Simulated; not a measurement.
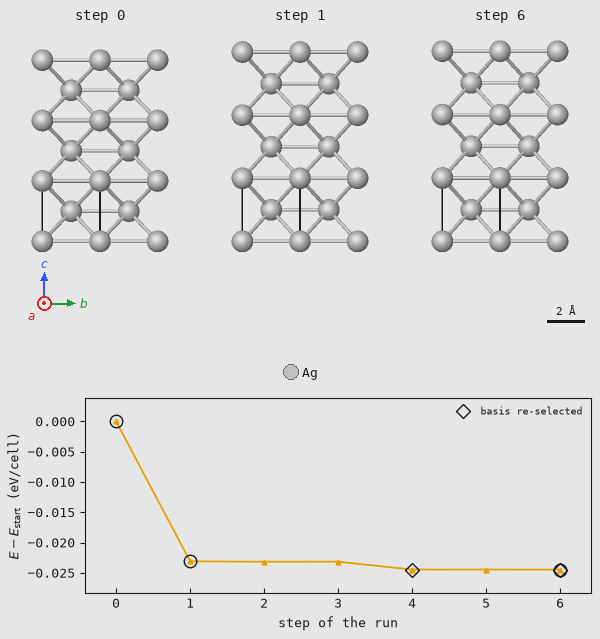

Frames of a relaxation of crystalline Ag (set up in I4/mmm), marked on the history of the run. The picture is a ball-and-stick view of the cell of the calculation, repeated 1 × 2 × 3 with one cell outlined, seen along the a axis.

Case: biaxial strain in the a-b plane of -3.0 %; c and atoms relaxed.

Level of theory: DFT r2SCAN, scalar-relativistic, plane waves, PAW. Settings: plane-wave cutoff 500 eV; k-point mesh 16 × 16 × 16; occupations gaussian; smearing width 0.1 eV; no spin polarisation; cell relaxed at fixed a, b, gamma; force threshold 0.008 eV/Å; at most 40 steps.

What happens along the run?

After 4 accepted moves (6 points after the start) the energy has fallen by 24.5 meV per cell of the calculation. All forces vanish by symmetry, so only the cell relaxes. Pressure: 4.58 GPa at the start and −0.75 GPa at the end. The SCF was repeated twice at an unchanged geometry on a basis and grid sized afresh for the cell, which shifted the energy by 1.3 meV per cell of the calculation at most. No atom moves by more than 0.005 Å relative to the cell. The drawn cell changes as follows: a = b unchanged at 3.170 Å, c 3.327 → 3.491 Å (+4.9 %); the volume changes by +4.9 %. Among the contacts that change: Ag–Ag 2.792 → 2.841 Å. The space group stays I4/mmm (No. 139). The run took 7.5 min on 1 thread of AMD EPYC (Zen 3), with other jobs on the host, peak memory 0.68 GiB. Energy changes below include the shifts from bases selected anew. From step 0 to 1: volume +4.5 %, energy −23.1 meV per cell of the calculation. From step 1 to 6: volume +0.4 %, energy −1.4 meV per cell of the calculation.

```json
{"step": "0", "E − E(0), meV/atom": "0.00", "pressure, GPa": "4.58", "volume, Å³/atom": "16.723", "note": ""}
{"step": "1", "E − E(0), meV/atom": "-11.54", "pressure, GPa": "-0.35", "volume, Å³/atom": "17.468", "note": ""}
{"step": "2", "E − E(0), meV/atom": "-11.58", "pressure, GPa": "-0.66", "volume, Å³/atom": "17.522", "note": ""}
{"step": "3", "E − E(0), meV/atom": "-11.57", "pressure, GPa": "-0.72", "volume, Å³/atom": "17.533", "note": ""}
{"step": "4", "E − E(0), meV/atom": "-12.23", "pressure, GPa": "-0.70", "volume, Å³/atom": "17.533", "note": "same geometry, new basis"}
{"step": "5", "E − E(0), meV/atom": "-12.22", "pressure, GPa": "-0.75", "volume, Å³/atom": "17.544", "note": ""}
{"step": "6", "E − E(0), meV/atom": "-12.23", "pressure, GPa": "-0.75", "volume, Å³/atom": "17.544", "note": "same geometry, new basis"}
```
